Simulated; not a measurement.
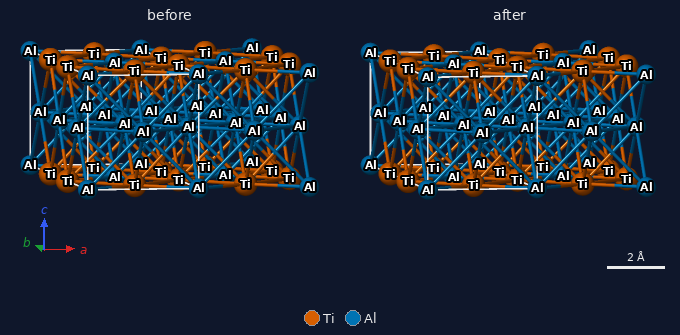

The structure of a crystal of TiAl₂ (set up in Cmmm) before (left) and after (right) a relaxation, at one scale.

Style: ball-and-stick. Shown: the conventional cell (2 times the calculation's cell), repeated 2 × 1 × 1 with one cell outlined, from a free direction. Lengths and directions refer to the drawn axes.

Case: relaxed functional: PBEsol.

These are results of DFT PBEsol, scalar-relativistic, plane waves, PAW, not measurements. (plane-wave cutoff 420 eV; k-point mesh 10 × 10 × 10; occupations gaussian; smearing width 0.1 eV; no spin polarisation; cell and atoms relaxed; force threshold 0.01 eV/Å; at most 60 steps)

Summarise the run.

Answer. After 4 accepted moves (6 points after the start) the energy has fallen by 0.119 eV per cell of the calculation. Largest force component: 0.86 eV/Å at the start, 0.00034 eV/Å at the end. The pressure goes from −2.81 to −0.02 GPa. The line search rejected the trial step at point 1 of the run, counted from 0. At 1 point the geometry stayed and the basis and grid were re-selected for the new cell (energy shift of 0.7 meV per cell of the calculation at most each time). The largest moves relative to the cell, 0.087 Å, are those of Ti atoms. Largest moves by element: Ti 0.087 Å, Al 0.037 Å. The drawn cell changes as follows: a 3.959 → 3.901 Å (−1.5 %), b 12.094 → 12.054 Å (−0.3 %), c 4.032 → 3.973 Å (−1.5 %); the volume changes by −3.2 %. Some distances before and after: Ti–Ti 3.144 → 2.986 Å, Al–Ti 2.923 → 2.861 Å, Al–Ti 2.844 → 2.791 Å, Al–Al 2.932 → 2.879 Å. The space group stays Cmmm (No. 65).

Run time: the PBEsol cell relaxation behind this (6 atoms in its input) needed 2.7 min (wall time) on one thread of Intel Xeon at 2.7 GHz, with a peak memory of 0.66 GiB. The command was `dft run input.yaml --threads 1 --pin off --max-ram 2560MiB --backend cpu --events-out ev --progress --plain --runs-dir out`. The host was shared, and the program was a development build.
